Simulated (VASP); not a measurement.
# Run report: Al2Os, optical-spectrum calculation (part 3 of 4)

Al2Os (I4/mmm, 6 atoms in the cell); Kohn-Sham DFT of a periodic cell, PBE with D2, VASP PAW PBE potentials, gw, light, no spin polarisation (VASP 6.6.1); cutoff 550 eV, 8×8×4 k-mesh, tetrahedron occupations. The structure derives from a Materials Project entry.

Geometry of the input (Å; fractional positions):
```
3.1553  0.0000  0.0000
0.0000  3.1553  0.0000
0.0000  0.0000  8.3025
Os 0.0000  0.0000  0.0000
Os 0.5000  0.5000  0.5000
Al 0.5000  0.5000  0.1613
Al 0.5000  0.5000  0.8387
Al 0.0000  0.0000  0.6613
Al 0.0000  0.0000  0.3387
```

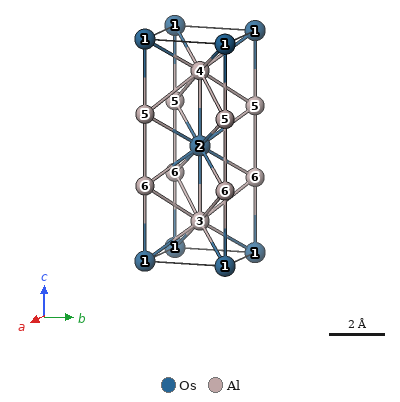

**Figure 1.** The structure as given in the input (ball-and-stick view of the cell of the calculation, seen slightly off an axis; atoms are numbered from 1 in the order of the input).

## Parts of OUTCAR, continued
```
    60.40317     0.78941     0.78941     0.77601     0.00000     0.00000     0.00000
    61.80790     0.80006     0.80006     0.78975     0.00000     0.00000     0.00000
    63.21262     0.81151     0.81151     0.80768     0.00000     0.00000    -0.00000
    64.61735     0.83231     0.83231     0.82156     0.00000     0.00000     0.00000
    66.02207     0.81809     0.81809     0.81765     0.00000     0.00000     0.00000
    67.42680     0.84149     0.84149     0.83069     0.00000     0.00000    -0.00000
    68.83152     0.84211     0.84211     0.83632     0.00000     0.00000    -0.00000
    70.23625     0.83582     0.83582     0.84291     0.00000     0.00000    -0.00000
    71.64097     0.84665     0.84665     0.85706     0.00000     0.00000    -0.00000
    73.04570     0.85156     0.85156     0.85786     0.00000     0.00000    -0.00000
    74.45042     0.86122     0.86122     0.86191     0.00000     0.00000    -0.00000
    75.85515     0.86221     0.86221     0.85745     0.00000     0.00000     0.00000
    77.25987     0.87451     0.87451     0.87365     0.00000     0.00000    -0.00000
    78.66460     0.88190     0.88190     0.88156     0.00000     0.00000     0.00000
    80.06932     0.88794     0.88794     0.88775     0.00000     0.00000     0.00000
    81.47405     0.89321     0.89321     0.89307     0.00000     0.00000     0.00000
    82.87877     0.89794     0.89794     0.89781     0.00000     0.00000     0.00000
    84.28350     0.90224     0.90224     0.90212     0.00000     0.00000     0.00000
    85.68822     0.90620     0.90620     0.90607     0.00000     0.00000     0.00000
    87.09295     0.90986     0.90986     0.90973     0.00000     0.00000     0.00000
    88.49767     0.91327     0.91327     0.91313     0.00000     0.00000     0.00000
    89.90240     0.91646     0.91646     0.91631     0.00000     0.00000     0.00000
    91.30712     0.91944     0.91944     0.91929     0.00000     0.00000     0.00000
    92.71185     0.92225     0.92225     0.92209     0.00000     0.00000     0.00000
    94.11657     0.92489     0.92489     0.92472     0.00000     0.00000     0.00000
    95.52130     0.92738     0.92738     0.92722     0.00000     0.00000     0.00000
    96.92602     0.92975     0.92975     0.92959     0.00000     0.00000     0.00000
    98.33075     0.93198     0.93198     0.93182     0.00000     0.00000     0.00000
    99.73547     0.93409     0.93409     0.93395     0.00000     0.00000     0.00000
   101.14020     0.93613     0.93613     0.93594     0.00000     0.00000     0.00000
   102.54492     0.93803     0.93803     0.93788     0.00000     0.00000     0.00000
   103.94965     0.93988     0.93988     0.93969     0.00000     0.00000     0.00000
   105.35437     0.94162     0.94162     0.94146     0.00000     0.00000     0.00000
   106.75910     0.94324     0.94324     0.94311     0.00000     0.00000     0.00000
   108.16382     0.94486     0.94486     0.94469     0.00000     0.00000     0.00000
   109.56855     0.94639     0.94639     0.94618     0.00000     0.00000     0.00000
   110.97327     0.94780     0.94780     0.94761     0.00000     0.00000     0.00000
   112.37800     0.94924     0.94924     0.94909     0.00000     0.00000     0.00000
   113.78272     0.95045     0.95045     0.95028     0.00000     0.00000     0.00000
   115.18745     0.95174     0.95174     0.95151     0.00000     0.00000     0.00000
   116.59217     0.95289     0.95289     0.95275     0.00000     0.00000     0.00000
   117.99690     0.95415     0.95415     0.95400     0.00000     0.00000     0.00000
   119.40162     0.95531     0.95531     0.95515     0.00000     0.00000     0.00000
   120.80635     0.95642     0.95642     0.95626     0.00000     0.00000     0.00000
   122.21107     0.95748     0.95748     0.95732     0.00000     0.00000     0.00000
   123.61579     0.95850     0.95850     0.95834     0.00000     0.00000     0.00000
   125.02052     0.95948     0.95948     0.95932     0.00000     0.00000     0.00000
   126.42524     0.96042     0.96042     0.96027     0.00000     0.00000     0.00000
   127.82997     0.96133     0.96133     0.96118     0.00000     0.00000     0.00000
   129.23469     0.96221     0.96221     0.96207     0.00000     0.00000     0.00000
   130.63942     0.96306     0.96306     0.96292     0.00000     0.00000     0.00000
   132.04414     0.96388     0.96388     0.96374     0.00000     0.00000     0.00000
   133.44887     0.96467     0.96467     0.96453     0.00000     0.00000     0.00000
   134.85359     0.96544     0.96544     0.96530     0.00000     0.00000     0.00000
   136.25832     0.96618     0.96618     0.96604     0.00000     0.00000     0.00000
   137.66304     0.96689     0.96689     0.96676     0.00000     0.00000     0.00000
   139.06777     0.96759     0.96759     0.96745     0.00000     0.00000     0.00000

  frequency dependent IMAGINARY DIELECTRIC FUNCTION (independent particle, no local field effects) current-current
     E(ev)      X         Y         Z        XY        YZ        ZX
  --------------------------------------------------------------------------------------------------------------
     0.00000     0.00000     0.00000     0.00000     0.00000     0.00000     0.00000
     1.40472     1.19926     1.19926     0.61693     0.00000     0.00000     0.00000
     2.80945    14.74893    14.74893    13.83423     0.00000     0.00000    -0.00000
     4.21417    20.44037    20.44037    26.53203     0.00000     0.00000    -0.00000
     5.61890    18.52737    18.52737    19.81930     0.00000    -0.00000    -0.00000
     7.02362    10.71492    10.71492     7.02876     0.00000     0.00000     0.00000
     8.42835     5.18552     5.18552     6.14245     0.00000    -0.00000     0.00000
     9.83307     3.00867     3.00867     3.65737     0.00000     0.00000     0.00000
    11.23780     2.29983     2.29983     1.68626     0.00000     0.00000    -0.00000
    12.64252     2.08210     2.08210     1.35728     0.00000     0.00000    -0.00000
    14.04725     0.99088     0.99088     1.18728     0.00000    -0.00000     0.00000
    15.45197     0.66930     0.66930     0.99583     0.00000     0.00000    -0.00000
    16.85670     0.52497     0.52497     0.56203     0.00000     0.00000     0.00000
    18.26142     0.39326     0.39326     0.56118     0.00000    -0.00000     0.00000
    19.66615     0.35547     0.35547     0.40533     0.00000    -0.00000     0.00000
    21.07087     0.30851     0.30851     0.44787     0.00000     0.00000     0.00000
    22.47560     0.31772     0.31772     0.40032     0.00000     0.00000     0.00000
    23.88032     0.31523     0.31523     0.30356     0.00000     0.00000     0.00000
    25.28505     0.26037     0.26037     0.37202     0.00000     0.00000     0.00000
    26.68977     0.28746     0.28746     0.33863     0.00000     0.00000    -0.00000
    28.09450     0.25112     0.25112     0.28848     0.00000     0.00000     0.00000
    29.49922     0.25268     0.25268     0.26583     0.00000     0.00000     0.00000
    30.90395     0.18724     0.18724     0.21270     0.00000     0.00000    -0.00000
    32.30867     0.15513     0.15513     0.15373     0.00000     0.00000    -0.00000
    33.71340     0.06599     0.06599     0.07701     0.00000     0.00000     0.00000
    35.11812     0.03148     0.03148     0.01958     0.00000    -0.00000    -0.00000
    36.52285     0.00620     0.00620     0.00495     0.00000     0.00000     0.00000
    37.92757     0.00174     0.00174     0.00104     0.00000     0.00000    -0.00000
    39.33230     0.00053     0.00053     0.00027     0.00000    -0.00000    -0.00000
    40.73702     0.00007     0.00007     0.00005     0.00000     0.00000    -0.00000
    42.14175     0.00000     0.00000     0.00000     0.00000     0.00000     0.00000
    43.54647     0.00000     0.00000     0.00000     0.00000     0.00000     0.00000
    44.95120     0.00000     0.00000     0.00000     0.00000     0.00000     0.00000
    46.35592     1.27522     1.27522     0.30230     0.00000    -0.00000    -0.00000
    47.76065     0.29661     0.29661     0.27618     0.00000     0.00000    -0.00000
    49.16537     0.19313     0.19313     0.35889     0.00000    -0.00000     0.00000
    50.57010     0.13541     0.13541     0.16287     0.00000     0.00000     0.00000
    51.97482     0.12519     0.12519     0.09177     0.00000     0.00000     0.00000
    53.37955     0.10047     0.10047     0.05950     0.00000     0.00000     0.00000
    54.78427     0.09807     0.09807     0.08262     0.00000     0.00000     0.00000
    56.18900     0.05237     0.05237     0.06518     0.00000    -0.00000     0.00000
    57.59372     0.04615     0.04615     0.04299     0.00000     0.00000     0.00000
    58.99845     0.05956     0.05956     0.06588     0.00000     0.00000     0.00000
    60.40317     0.05572     0.05572     0.06050     0.00000     0.00000     0.00000
    61.80790     0.03703     0.03703     0.03215     0.00000    -0.00000     0.00000
    63.21262     0.02798     0.02798     0.03202     0.00000     0.00000     0.00000
    64.61735     0.02492     0.02492     0.02684     0.00000     0.00000     0.00000
    66.02207     0.02769     0.02769     0.02656     0.00000    -0.00000     0.00000
    67.42680     0.02919     0.02919     0.02314     0.00000    -0.00000    -0.00000
    68.83152     0.03138     0.03138     0.01495     0.00000     0.00000     0.00000
    70.23625     0.02698     0.02698     0.01618     0.00000     0.00000     0.00000
    71.64097     0.01484     0.01484     0.01275     0.00000     0.00000    -0.00000
    73.04570     0.01369     0.01369     0.01680     0.00000     0.00000     0.00000
    74.45042     0.01000     0.01000     0.01490     0.00000    -0.00000     0.00000
    75.85515     0.00354     0.00354     0.00569     0.00000    -0.00000     0.00000
    77.25987     0.00000     0.00000     0.00000     0.00000     0.00000     0.00000
    78.66460     0.00000     0.00000     0.00000     0.00000     0.00000     0.00000
    80.06932     0.00000     0.00000     0.00000     0.00000     0.00000     0.00000
    81.47405     0.00000     0.00000     0.00000     0.00000     0.00000     0.00000
    82.87877     0.00000     0.00000     0.00000     0.00000     0.00000     0.00000
    84.28350     0.00000     0.00000     0.00000     0.00000     0.00000     0.00000
    85.68822     0.00000     0.00000     0.00000     0.00000     0.00000     0.00000
    87.09295     0.00000     0.00000     0.00000     0.00000     0.00000    -0.00000
    88.49767     0.00000     0.00000     0.00000     0.00000     0.00000    -0.00000
    89.90240     0.00000     0.00000     0.00000     0.00000     0.00000    -0.00000
    91.30712     0.00001     0.00001     0.00001     0.00000    -0.00000     0.00000
    92.71185     0.00001     0.00001     0.00001     0.00000     0.00000    -0.00000
    94.11657     0.00001     0.00001     0.00001     0.00000     0.00000    -0.00000
    95.52130     0.00002     0.00002     0.00001     0.00000    -0.00000     0.00000
    96.92602     0.00002     0.00002     0.00000     0.00000     0.00000     0.00000
    98.33075     0.00002     0.00002     0.00002     0.00000     0.00000     0.00000
    99.73547     0.00003     0.00003     0.00002     0.00000     0.00000     0.00000
   101.14020     0.00004     0.00004     0.00004     0.00000     0.00000     0.00000
   102.54492     0.00004     0.00004     0.00004     0.00000     0.00000     0.00000
   103.94965     0.00004     0.00004     0.00005     0.00000    -0.00000     0.00000
   105.35437     0.00007     0.00007     0.00006     0.00000    -0.00000     0.00000
   106.75910     0.00003     0.00003     0.00005     0.00000     0.00000    -0.00000
   108.16382     0.00006     0.00006     0.00011     0.00000     0.00000     0.00000
   109.56855     0.00006     0.00006     0.00011     0.00000     0.00000    -0.00000
   110.97327     0.00007     0.00007     0.00010     0.00000     0.00000    -0.00000
   112.37800     0.00008     0.00008     0.00014     0.00000     0.00000     0.00000
   113.78272     0.00017     0.00017     0.00012     0.00000    -0.00000     0.00000
   115.18745     0.00011     0.00011     0.00008     0.00000     0.00000     0.00000
   116.59217     0.00002     0.00002     0.00001     0.00000     0.00000     0.00000
   117.99690     0.00000     0.00000     0.00000     0.00000     0.00000     0.00000
   119.40162     0.00000     0.00000     0.00000     0.00000     0.00000     0.00000
   120.80635     0.00000     0.00000     0.00000     0.00000     0.00000     0.00000
   122.21107     0.00000     0.00000     0.00000     0.00000     0.00000     0.00000
   123.61579     0.00000     0.00000     0.00000     0.00000     0.00000     0.00000
   125.02052     0.00000     0.00000     0.00000     0.00000     0.00000     0.00000
   126.42524     0.00000     0.00000     0.00000     0.00000     0.00000     0.00000
   127.82997     0.00000     0.00000     0.00000     0.00000     0.00000     0.00000
   129.23469     0.00000     0.00000     0.00000     0.00000     0.00000     0.00000
   130.63942     0.00000     0.00000     0.00000     0.00000     0.00000     0.00000
   132.04414     0.00000     0.00000     0.00000     0.00000     0.00000     0.00000
   133.44887     0.00000     0.00000     0.00000     0.00000     0.00000     0.00000
   134.85359     0.00000     0.00000     0.00000     0.00000     0.00000     0.00000
   136.25832     0.00000     0.00000     0.00000     0.00000     0.00000     0.00000
   137.66304     0.00000     0.00000     0.00000     0.00000     0.00000     0.00000
   139.06777     0.00000     0.00000     0.00000     0.00000     0.00000     0.00000

  frequency dependent      REAL DIELECTRIC FUNCTION (independent particle, no local field effects) current-current
     E(ev)        X           Y           Z          XY          YZ          ZX
  --------------------------------------------------------------------------------------------------------------
     0.00000    16.66607    16.66607    17.42141     0.00000     0.00000     0.00000
     1.40472    21.56524    21.56524    21.02730     0.00000     0.00000     0.00000
     2.80945    22.62744    22.62744    30.59713     0.00000     0.00000     0.00000
     4.21417     5.19224     5.19224    -0.59528     0.00000     0.00000     0.00000
     5.61890     3.09479     3.09479    -4.53239     0.00000    -0.00000    -0.00000
     7.02362    -4.58681    -4.58681    -4.93734     0.00000    -0.00000    -0.00000
     8.42835    -5.59456    -5.59456    -4.47622     0.00000     0.00000    -0.00000
     9.83307    -4.12651    -4.12651    -3.78826     0.00000     0.00000     0.00000
    11.23780    -2.33889    -2.33889    -2.92409     0.00000     0.00000     0.00000
    12.64252    -2.39544    -2.39544    -1.65908     0.00000    -0.00000     0.00000
    14.04725    -1.56812    -1.56812    -1.04711     0.00000    -0.00000    -0.00000
    15.45197    -1.11980    -1.11980    -1.04841     0.00000    -0.00000     0.00000
    16.85670    -0.78528    -0.78528    -0.65436     0.00000    -0.00000    -0.00000
    18.26142    -0.49260    -0.49260    -0.47272     0.00000     0.00000    -0.00000
    19.66615    -0.16268    -0.16268    -0.16705     0.00000    -0.00000    -0.00000
    21.07087    -0.01770    -0.01770     0.04678     0.00000     0.00000    -0.00000
    22.47560     0.12680     0.12680     0.05817     0.00000     0.00000     0.00000
    23.88032     0.16833     0.16833     0.21240     0.00000    -0.00000     0.00000
    25.28505     0.24870     0.24870     0.28720     0.00000     0.00000    -0.00000
    26.68977     0.34915     0.34915     0.28242     0.00000     0.00000     0.00000
    28.09450     0.40541     0.40541     0.34742     0.00000     0.00000     0.00000
    29.49922     0.43060     0.43060     0.34466     0.00000     0.00000     0.00000
    30.90395     0.40626     0.40626     0.34160     0.00000    -0.00000    -0.00000
    32.30867     0.42800     0.42800     0.38788     0.00000    -0.00000    -0.00000
    33.71340     0.46911     0.46911     0.42360     0.00000    -0.00000     0.00000
    35.11812     0.54699     0.54699     0.52202     0.00000    -0.00000    -0.00000
    36.52285     0.61710     0.61710     0.59216     0.00000    -0.00000    -0.00000
    37.92757     0.67907     0.67907     0.65276     0.00000    -0.00000    -0.00000
    39.33230     0.73159     0.73159     0.70325     0.00000    -0.00000    -0.00000
    40.73702     0.78218     0.78218     0.75002     0.00000    -0.00000    -0.00000
    42.14175     0.83747     0.83747     0.79789     0.00000    -0.00000    -0.00000
    43.54647     0.91091     0.91091     0.85471     0.00000    -0.00000    -0.00000
    44.95120     1.05815     1.05815     0.94924     0.00000    -0.00000    -0.00000
    46.35592     1.35724     1.35724     0.93020     0.00000     0.00000     0.00000
    47.76065     0.68251     0.68251     1.13132     0.00000     0.00000     0.00000
    49.16537     0.60600     0.60600     0.56972     0.00000    -0.00000     0.00000
    50.57010     0.64226     0.64226     0.58359     0.00000     0.00000     0.00000
    51.97482     0.72653     0.72653     0.69539     0.00000    -0.00000     0.00000
    53.37955     0.69937     0.69937     0.71544     0.00000    -0.00000     0.00000
    54.78427     0.74941     0.74941     0.79193     0.00000    -0.00000    -0.00000
    56.18900     0.77867     0.77867     0.81705     0.00000     0.00000     0.00000
    57.59372     0.75780     0.75780     0.74264     0.00000    -0.00000    -0.00000
    58.99845     0.76348     0.76348     0.77427     0.00000     0.00000    -0.00000
    60.40317     0.79260     0.79260     0.77965     0.00000     0.00000    -0.00000
    61.80790     0.80311     0.80311     0.79339     0.00000    -0.00000    -0.00000
    63.21262     0.81459     0.81459     0.81104     0.00000    -0.00000    -0.00000
    64.61735     0.83519     0.83519     0.82482     0.00000     0.00000     0.00000
    66.02207     0.82080     0.82080     0.82076     0.00000    -0.00000    -0.00000
    67.42680     0.84407     0.84407     0.83372     0.00000    -0.00000    -0.00000
    68.83152     0.84448     0.84448     0.83918     0.00000     0.00000    -0.00000
    70.23625     0.83816     0.83816     0.84565     0.00000    -0.00000    -0.00000
    71.64097     0.84892     0.84892     0.85972     0.00000    -0.00000    -0.00000
    73.04570     0.85375     0.85375     0.86036     0.00000     0.00000    -0.00000
    74.45042     0.86332     0.86332     0.86434     0.00000     0.00000    -0.00000
    75.85515     0.86426     0.86426     0.85982     0.00000    -0.00000    -0.00000
    77.25987     0.87647     0.87647     0.87593     0.00000    -0.00000    -0.00000
    78.66460     0.88379     0.88379     0.88375     0.00000    -0.00000    -0.00000
    80.06932     0.88976     0.88976     0.88986     0.00000    -0.00000    -0.00000
    81.47405     0.89496     0.89496     0.89511     0.00000    -0.00000    -0.00000
    82.87877     0.89963     0.89963     0.89978     0.00000    -0.00000    -0.00000
    84.28350     0.90388     0.90388     0.90402     0.00000    -0.00000    -0.00000
    85.68822     0.90778     0.90778     0.90791     0.00000    -0.00000    -0.00000
    87.09295     0.91139     0.91139     0.91151     0.00000    -0.00000    -0.00000
    88.49767     0.91475     0.91475     0.91485     0.00000    -0.00000    -0.00000
    89.90240     0.91789     0.91789     0.91798     0.00000    -0.00000    -0.00000
    91.30712     0.92083     0.92083     0.92090     0.00000    -0.00000    -0.00000
    92.71185     0.92359     0.92359     0.92365     0.00000    -0.00000    -0.00000
    94.11657     0.92619     0.92619     0.92624     0.00000    -0.00000    -0.00000
    95.52130     0.92865     0.92865     0.92869     0.00000    -0.00000    -0.00000
    96.92602     0.93098     0.93098     0.93102     0.00000    -0.00000    -0.00000
    98.33075     0.93317     0.93317     0.93321     0.00000    -0.00000    -0.00000
    99.73547     0.93525     0.93525     0.93529     0.00000    -0.00000    -0.00000
   101.14020     0.93725     0.93725     0.93725     0.00000    -0.00000    -0.00000
   102.54492     0.93912     0.93912     0.93915     0.00000    -0.00000    -0.00000
   103.94965     0.94094     0.94094     0.94093     0.00000    -0.00000    -0.00000
```

Cost: the VASP run behind this (6 atoms in its input) took 93 s of wall time on one MPI rank of Intel Xeon 6975P-C (Granite Rapids). The host was shared, so the time is rough.
